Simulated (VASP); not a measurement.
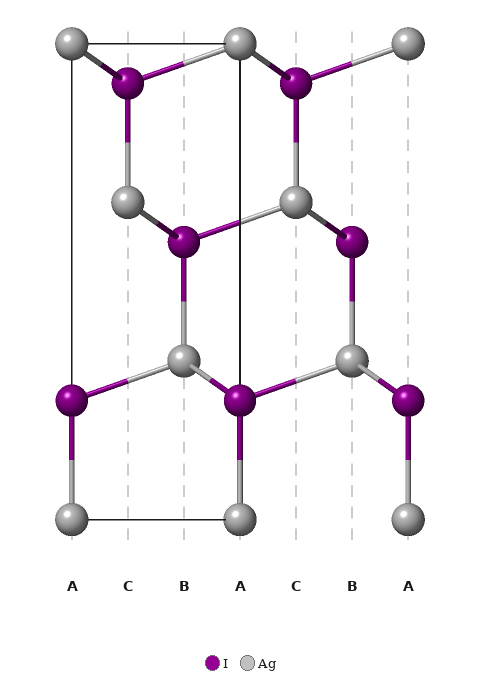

Projection along an edge of the hexagonal mesh, stacking direction [111] upwards. The dashed lines mark the three columns A (0, 0), B (1/3, 2/3) and C (2/3, 1/3). The box is the hexagonal cell of the face-centred cubic lattice. The sequence starts with the first layer at or above the cell's origin.

AgI. Coordinates: an entry of the Crystallography Open Database, as set up for an electronic-structure calculation.

**List the layers of one repeat.**

Ag(A) – I(A) – Ag(B) – I(B) – Ag(C) – I(C) (six layers in 11.21 Å).

**How are the I layers alone stacked?**

I layers alone: ABC, the cubic close-packed type.

**Which positions between or in the I layers do the other atoms fill?**

Ag: three tetrahedral sites (per hexagonal cell).

**What short polytype symbol fits?**

Polytype symbol 3C, the symbol of a tetrahedral polytype (number of double layers in the repeat and lattice).

Heights of the layers:

```tsv
layer	atoms (column)	height (Å)	to next (Å)
1	Ag(A)	0.00	2.80
2	I(A)	2.80	0.93
3	Ag(B)	3.74	2.80
4	I(B)	6.54	0.94
5	Ag(C)	7.47	2.80
6	I(C)	10.28	0.93
```

Time and hardware: the PBE single point behind this (2 atoms in its input) took 18 s of wall time on one MPI rank of Intel Xeon Platinum 8488C (Sapphire Rapids). Command: `mpirun -np 1 vasp_std > vasp.out`. The host was shared with other jobs.
